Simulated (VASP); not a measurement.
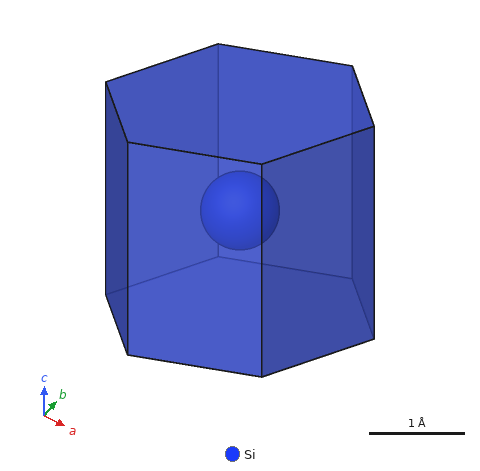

Voronoi cell (the region closer to this atom than to any other), computed from the atomic positions without radii. Central atom: Si (1a) in Si; faces take the colour of the neighbour behind them. Origin: a cell listed in the Materials Project, as set up for an electronic-structure calculation.

Si, space group P6/mmm (No. 191), a = 2.621 Å, b = 2.621 Å, c = 2.466 Å, α = 90.00°, β = 90.00°, γ = 120.00°

| site | Wyckoff | x | y | z |
| --- | --- | --- | --- | --- |
| Si | 1a | 0.0000 | 0.0000 | 0.0000 |

How many faces does the cell have, and of which kinds?

Answer. 8 faces, index ⟨0,6,0,2⟩: a hexagonal prism.

Tabulate the neighbours by distance and solid angle.

Answer.
```csv
neighbour,faces,distance (Å),solid angle (% of sphere)
Si,2,2.47,33.2
Si,6,2.62,66.8
```

Timing: the PBE single point behind this took 4.1 s of wall time on one MPI rank of Intel Xeon 6975P-C (Granite Rapids). The command was `mpirun -np 1 vasp_std > vasp.out`. The host was shared, so the time is rough.
